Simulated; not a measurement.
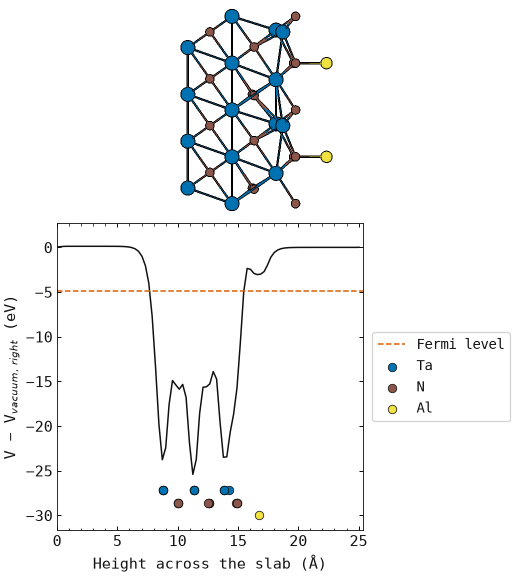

Plane-averaged electrostatic potential energy of an electron across the slab; circles at the bottom mark the heights of the atoms (positions after relaxation). The structure is drawn too.

Input of the run:

```
crystal:
  lattice:
    - [6.2014901195, 0.0, 0.0]
    - [-3.1007450597, 5.3706479848, 0.0]
    - [0.0, 0.0, 25.329369349]
  atoms:
    - { symbol: Ta, position: [0.1666666667, 0.3333333333, 0.3355788248] }
    - { symbol: Ta, position: [0.1666666667, 0.8333333333, 0.3355788248] }
    - { symbol: Ta, position: [0.6666666667, 0.3333333333, 0.3355788248] }
    - { symbol: Ta, position: [0.6666666667, 0.8333333333, 0.3355788248] }
    - { symbol: "N", position: [0.3333333333, 0.1666666667, 0.3855553502] }
    - { symbol: "N", position: [0.3333333333, 0.6666666667, 0.3855553502] }
    - { symbol: "N", position: [0.8333333333, 0.1666666667, 0.3855553502] }
    - { symbol: "N", position: [0.8333333333, 0.6666666667, 0.3855553502] }
    - { symbol: Ta, position: [0.5, 0.5, 0.4355318756] }
    - { symbol: Ta, position: [0.5, 0.0, 0.4355318756] }
    - { symbol: Ta, position: [0.0, 0.5, 0.4355318756] }
    - { symbol: Ta, position: [0.0, 0.0, 0.4355318756] }
    - { symbol: "N", position: [0.6666666667, 0.3333333333, 0.4856782636] }
    - { symbol: "N", position: [0.6666666667, 0.8333333333, 0.4856782636] }
    - { symbol: "N", position: [0.1666666667, 0.3333333333, 0.4856782636] }
    - { symbol: "N", position: [0.1666666667, 0.8333333333, 0.4856782636] }
    - { symbol: Ta, position: [0.8333333333, 0.6666666667, 0.5405669945] }
    - { symbol: Ta, position: [0.8333333333, 0.1666666667, 0.5405669945] }
    - { symbol: Ta, position: [0.3333333333, 0.6666666667, 0.5405669945] }
    - { symbol: Ta, position: [0.3333333333, 0.1666666667, 0.5405669945] }
    - { symbol: "N", position: [0.0, 0.5, 0.5768615823] }
    - { symbol: "N", position: [0.0, 0.0, 0.5768615823] }
    - { symbol: "N", position: [0.5, 0.5, 0.5768615823] }
    - { symbol: "N", position: [0.5, 0.0, 0.5768615823] }
    - { symbol: Al, position: [0.5, 0.5, 0.6526629168] }
basis:
  ecutwfc: 420
kpoints:
  mp_grid: { grid: [6, 6, 1] }
hamiltonian:
  xc: pbe
  dispersion: d3bj
scf:
  occupations: { method: gaussian, width: 0.1 }
output:
  forces: true
  eigenvalues: true
relax:
  adjacent_minimum: "off"
  f_tol: 0.03
  max_steps: 70
  constraints: [{ sites: [0, 1, 2, 3, 4, 5, 6, 7, 8, 9, 10, 11] }]
efield:
  axis: 3
  dipole_correction: true
  ramp_width: 0.04
```

Run as:
```bash
dft run input.yaml --threads 4 --pin off --max-ram 10240MiB --backend cpu --events-out ev --progress --plain --runs-dir out
```

Question: Read off the work function of each face.

Answer: The work function is 4.90 eV at the right face and 5.02 eV at the left.

Question: How thick are slab and vacuum?

Answer: The outermost atoms are 8.0 Å apart, which leaves 17.4 Å of vacuum in a cell 25.3 Å high.

The electron count is odd and the run has no spin polarisation, so a magnetic state may lie lower. Spin-orbit coupling is left out, which matters for Ta.

Run time: the PBE+D3(BJ) relaxation behind this (25 atoms in its input) needed 3.1 min (wall time) on 4 threads of Intel Xeon Platinum 8259CL (Skylake/Cascade Lake), with a peak memory of 2.7 GiB. The host was shared with other jobs. The program was a development build.
